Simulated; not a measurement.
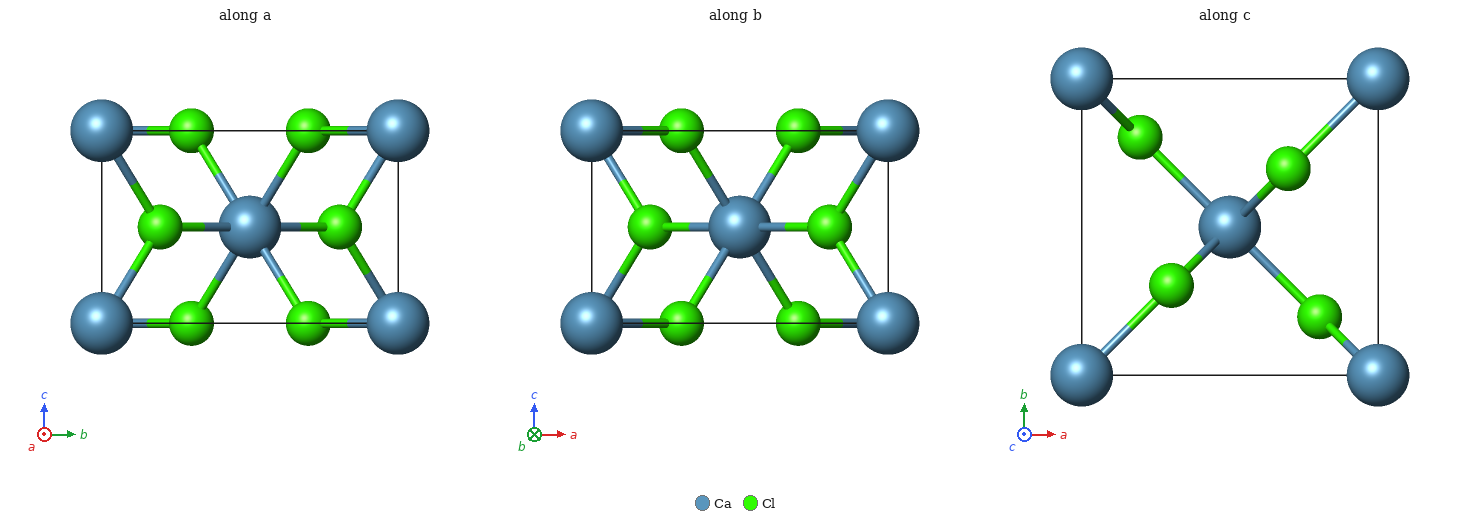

We look at a ball-and-stick model of the crystal along the a axis, along the b axis and along the c axis. Lines trace the edges of the conventional unit cell.

The bonds drawn are Ca–Cl up to 3.46 Å (cut-off distances).

The composition is CaCl$_{2}$.

Q: To which structure type does it belong?

A: Rutile.

Q: What does the coordination shell of Cl look like?

A: Each Cl has three Ca.

Q: Describe the environment of the Ca atoms.

A: Six Cl in a distorted octahedral arrangement.

Q: What is the topology of the bonding, in broad terms?

A: The bonds build a three-dimensional framework.

The initial geometry was a structure listed in the Materials Project. Earlier steps of the study, as a rule a relaxation of our own, may have changed the cell and positions, so they can lie some per cent off the listed ones. A calculation with the program used it as input.

Time and hardware: the PBE band structure behind this (6 atoms in its input) needed 1.5 s (wall time) on 4 threads of AMD EPYC 9R45 (Zen 5), with a peak memory of 0.6 GiB. The host was shared with other jobs. The program was a development build.
